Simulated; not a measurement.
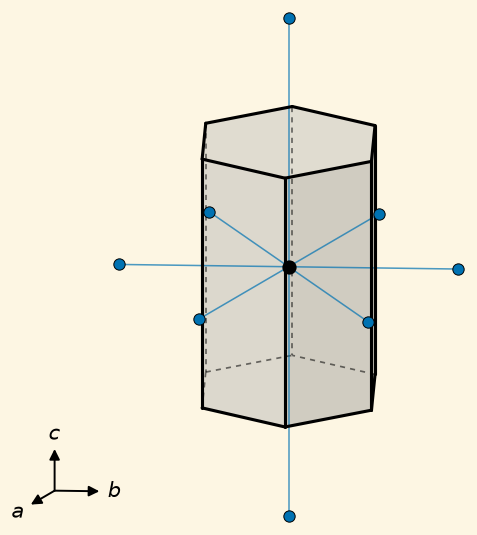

The Wigner–Seitz cell of the crystal's lattice, with lines to the lattice points that define its faces. Crystal: Ru, coordinates from a relaxation with DFT r2SCAN, scalar-relativistic, plane waves, PAW. All values are computed from the atomic coordinates in the standard setting (tolerance 0.002 Å).

a = 2.702 Å, b = 2.702 Å, c = 4.266 Å, α = 90.00°, β = 90.00°, γ = 120.00°; lattice centring P.

**What is the cell's combinatorial type?**

A hexagonal prism: 8 faces (6 with 4 edges, 2 with 6 edges), 18 edges, 12 vertices. Its volume is that of the primitive cell, 27.0 Å³.

**Which lattice vectors do the faces bisect?**

| example | length (Å) | faces | edges of each | area (Å²) |
| --- | --- | --- | --- | --- |
| a + b | 2.70 | 6 | 4 | 6.7 |
| c | 4.27 | 2 | 6 | 6.3 |

Timing: a run of the r2SCAN cell relaxation behind this (2 atoms in its input) needed 53 s of wall time on one thread of Arm Neoverse V2, with a peak memory of 0.46 GiB. The host was shared, so the time is rough. The program was a development build.
